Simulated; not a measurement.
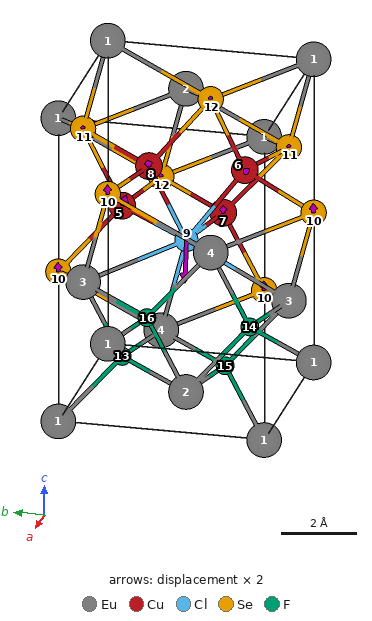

This is a relaxation of a defect cell of composition Eu4Cu4Se3ClF4. The starting structure is drawn; purple arrows show the displacements, magnified 2 times.

The picture is a ball-and-stick view of the cell of the calculation (origin shifted), seen from a free direction.

Atoms near the defect were shaken at random by about 0.05 Å in each direction, so part of the fall in energy undoes that.

Theory: DFT PBEsol+U, scalar-relativistic, plane waves, PAW.

Input file:
```yaml
crystal:
  lattice:
    - [-4.0027677279, -4.0027677279, 0.0]
    - [4.0027677279, -4.0027677279, 0.0]
    - [0.0, 0.0, 8.7534465387]
  atoms:
    - { symbol: Eu, position: [0.25, 0.75, 0.3341737684], spin: 7.4 }
    - { symbol: Eu, position: [0.75, 0.25, 0.3341737684], spin: 7.4 }
    - { symbol: Eu, position: [0.75, 0.75, 0.6658262316], spin: 7.4 }
    - { symbol: Eu, position: [0.25, 0.25, 0.6658262316], spin: 7.4 }
    - { symbol: Cu, position: [0.0047469762, 0.4987592075, -0.0014665083] }
    - { symbol: Cu, position: [0.496759399, 0.0249003052, 0.0148982099] }
    - { symbol: Cu, position: [0.9876026496, 0.0119022296, 0.0007826491] }
    - { symbol: Cu, position: [0.5039865793, 0.4890813645, 0.0014610922] }
    - { symbol: Cl, position: [0.7454423384, 0.2489195649, 0.8344003615] }
    - { symbol: Se, position: [0.25, 0.75, 0.8282574706] }
    - { symbol: Se, position: [0.75, 0.75, 0.1717425294] }
    - { symbol: Se, position: [0.25, 0.25, 0.1717425294] }
    - { symbol: F, position: [0.0, 0.5, 0.5] }
    - { symbol: F, position: [0.5, 0.0, 0.5] }
    - { symbol: F, position: [0.0, 0.0, 0.5] }
    - { symbol: F, position: [0.5, 0.5, 0.5] }
  host:
    lattice:
      - [4.0027677279, 0.0, 0.0]
      - [0.0, 4.0027677279, 0.0]
      - [0.0, 0.0, 8.7534465387]
    atoms:
      - { symbol: Eu, position: [0.5, 0.0, 0.3341737684] }
      - { symbol: Eu, position: [0.0, 0.5, 0.6658262316] }
      - { symbol: Cu, position: [0.5, 0.5, 0.0] }
      - { symbol: Cu, position: [0.0, 0.0, 0.0] }
      - { symbol: Se, position: [0.5, 0.0, 0.8282574706] }
      - { symbol: Se, position: [0.0, 0.5, 0.1717425294] }
      - { symbol: F, position: [0.5, 0.5, 0.5] }
      - { symbol: F, position: [0.0, 0.0, 0.5] }
basis:
  ecutwfc: 420
  xc_grid: 2
kpoints:
  mp_grid: { grid: [3, 3, 2], shift: [0.0, 0.0, 0.5] }
hamiltonian:
  xc: pbesol
  hubbard:
    sites:
      - { species: Eu, l: f, u_eff: 6.0 }
      - { species: Cu, l: d, u_eff: 4.0 }
scf:
  occupations: { method: gaussian, width: 0.02 }
  lower_state_search: "off"
output:
  forces: true
  stress: false
  eigenvalues: true
  populations: true
  hubbard: { sites: [{ species: Eu, l: f }] }
  charged_corrections: { defect_position: [0.75, 0.25, 0.82825747] }
  write_density: true
  write_potential: true
  elf: true
  volumetric_format: npy
magnetization:
  spin_polarized: true
relax:
  adjacent_minimum: "off"
  f_tol: 0.03
  max_steps: 40
```

Run as
```bash
dft run input.yaml --threads 8 --pin off --max-ram 14336MiB --backend cpu --events-out ev --progress --plain --runs-dir out
```

Which element moves most?

Answer. Chlorine: up to 0.62 Å, against 0.17 Å for copper.

Describe the change and its energy.

Answer. The atom that moves furthest is Cl9 (0.62 Å along −c). By element the largest moves are Cl 0.62 Å, Cu 0.17 Å, Se 0.14 Å, F 0.04 Å, Eu 0.04 Å. The lattice vectors keep their values. Near-neighbour distances that change, for instance: Eu2–Cl9 4.379 → 3.720 Å, Cu7–Cl9 2.408 → 2.915 Å, Cu8–Cl9 2.420 → 2.915 Å, Cu6–Cl9 2.467 → 2.915 Å. Among the angles between lasting bonds that change: Cl9–Cu5–Se10 107.9° → 95.7°, Cl9–Cu7–Se10 107.1° → 95.7°, Cl9–Cu8–Se10 106.5° → 95.7°. After 5 geometry steps the energy has fallen by 0.565 eV per cell of the calculation. Largest force component: 1.5 eV/Å at the start, 0.013 eV/Å at the end. Cost: 4.4 min on 8 threads of Arm Neoverse V1 (shared host), peak memory 2.3 GiB.

Limits of the set-up: the k-point mesh may be coarse for a cell with partly filled bands; the periodic images lie only 5.7 Å apart, so the values are limited by the cell's size.
